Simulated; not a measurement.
System: ZrRu, space group Pm-3m (No. 221).

Starting cell:
```
CELL_PARAMETERS angstrom
3.25300 0.00000 0.00000
0.00000 3.25300 0.00000
0.00000 0.00000 3.25300
ATOMIC_POSITIONS crystal
Ru 0.00000 0.00000 0.00000
Zr 0.50000 0.50000 0.50000
```

Method: all-electron LAPW DFT, no spin polarisation; energies at scaled volumes of the given cell, shape and fractions fixed, counted from the fit's minimum, third-order Birch-Murnaghan fit. Level: PBE.

```csv
setting,value
k mesh,8×8×8
occupations,Fermi–Dirac
smearing width,0.05 eV
potentials,"all electron LAPW, scalar relativistic"
program settings,basis error eV/atom 0.0005
```

Predict the energy and pressure against volume. The volume takes the values 16.18, 16.52, 16.87, 17.21, 17.56, 17.90, 18.24 Å³/atom.

A third-order Birch–Murnaghan fit gives V0 = 17.45 Å³/atom, B0 = 181 GPa and B′ = 4.4. The energy is 59.66 meV/atom at volume 16.18 Å³/atom and 19.07 meV/atom at 18.24 Å³/atom; the lowest computed point is at volume 17.56 Å³/atom (0.38 meV/atom), in a single well. The pressure falls from 16.13 GPa at volume 16.18 Å³/atom to −7.35 GPa at 18.24 Å³/atom, and changes sign near 17.45 Å³/atom.

```csv
volume (Å³/atom),energy (meV/atom),pressure (GPa)
16.18,59.66,16.13
16.52,30.49,11.11
16.87,11.56,6.59
17.21,1.83,2.53
17.56,0.38,-1.12
17.90,6.38,-4.40
18.24,19.07,-7.35
```

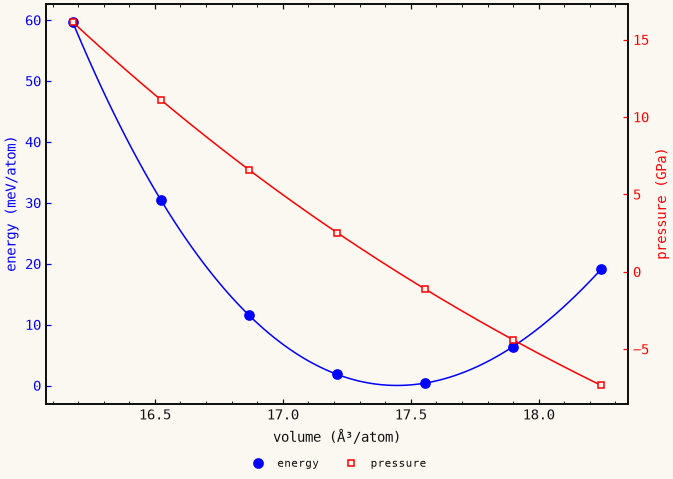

Run time: the PBE equation of state behind this (2 atoms in its input) took 2.1 min of wall time on one thread of Intel Xeon Platinum 8259CL (Skylake/Cascade Lake). The host was shared, and the program was a development build.
